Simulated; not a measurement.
Start from this file.

```cif
data_structure
_symmetry_space_group_name_H-M 'P 1'
_symmetry_Int_Tables_number 1
_cell_length_a 4.0250
_cell_length_b 4.0250
_cell_length_c 4.0250
_cell_angle_alpha 90.000
_cell_angle_beta 90.000
_cell_angle_gamma 90.000
_cell_volume 65.21
loop_
_atom_site_label
_atom_site_type_symbol
_atom_site_fract_x
_atom_site_fract_y
_atom_site_fract_z
_atom_site_occupancy
K1 K 0.00000 0.00000 0.00000 1
Mg1 Mg 0.50000 0.50000 0.50000 1
H1 H 0.00000 0.50000 0.50000 1
H2 H 0.50000 0.00000 0.50000 1
H3 H 0.50000 0.50000 0.00000 1
```

What does this file describe?

The material is KMgH$_{3}$. Space group Pm-3m (No. 221), lattice primitive cubic. In terms of structure types, this is cubic perovskite. Counting shared atoms by their share gives 1 K, 1 Mg, 3 H, or 5 atoms. The polyhedra are MgH6 octahedra; they share corners. K sits among twelve H in a cuboctahedral arrangement at 2.85 Å. Each Mg atom is coordinated by six H in an octahedral arrangement at 2.01 Å. The neighbours of H are four K and two Mg in a distorted octahedral arrangement (2.85 Å to K, 2.01 Å to Mg). The bonds build a three-dimensional framework.

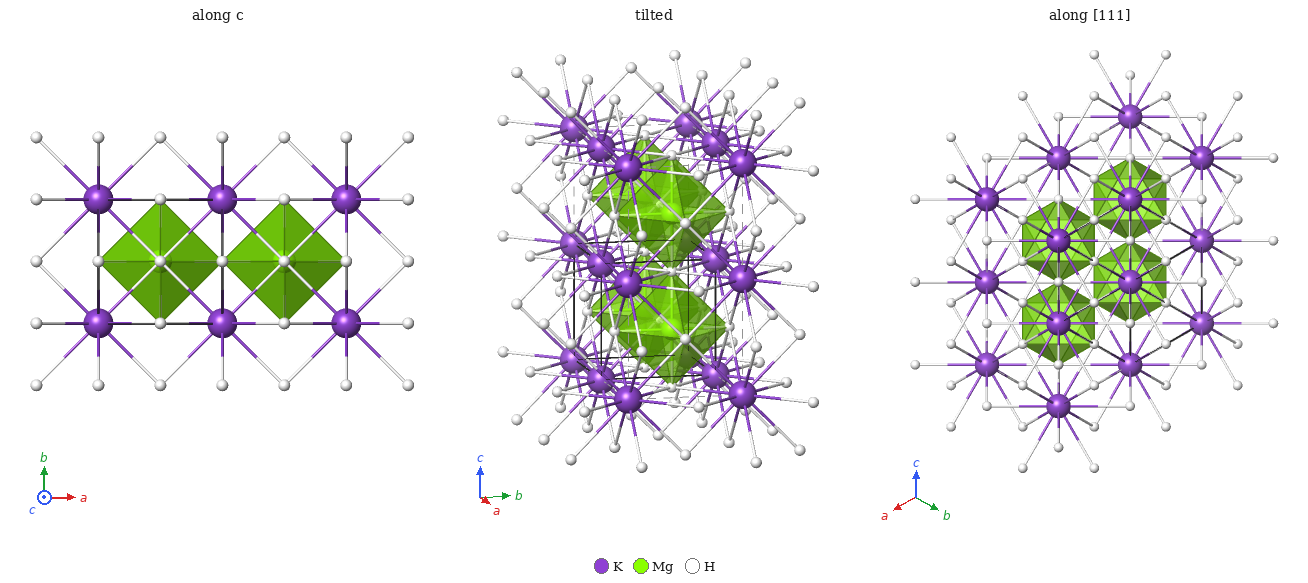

Polyhedral representation of a periodic structure, projected along the c axis, slightly off an axis and along [111]. A 2×1×2 array of cells is drawn; the conventional unit cell has the solid edges. Some atoms of the next cells are drawn as well. Colours: potassium purple, magnesium green, hydrogen white.

The cell started as a structure as deposited in the Crystallography Open Database. Earlier steps of the study may have refined or changed the cell and positions. It was the input of a calculation with the program.

A run of the LDA single point behind this (5 atoms in its input) took 2 s of wall time on one thread of Arm Neoverse V1, with a peak memory of 0.26 GiB. Command: `dft run input.yaml --threads 1 --pin off --max-ram 2560MiB --backend cpu --events-out ev --progress --plain --runs-dir out`. The host was shared, so the time is rough. The program was a development build.
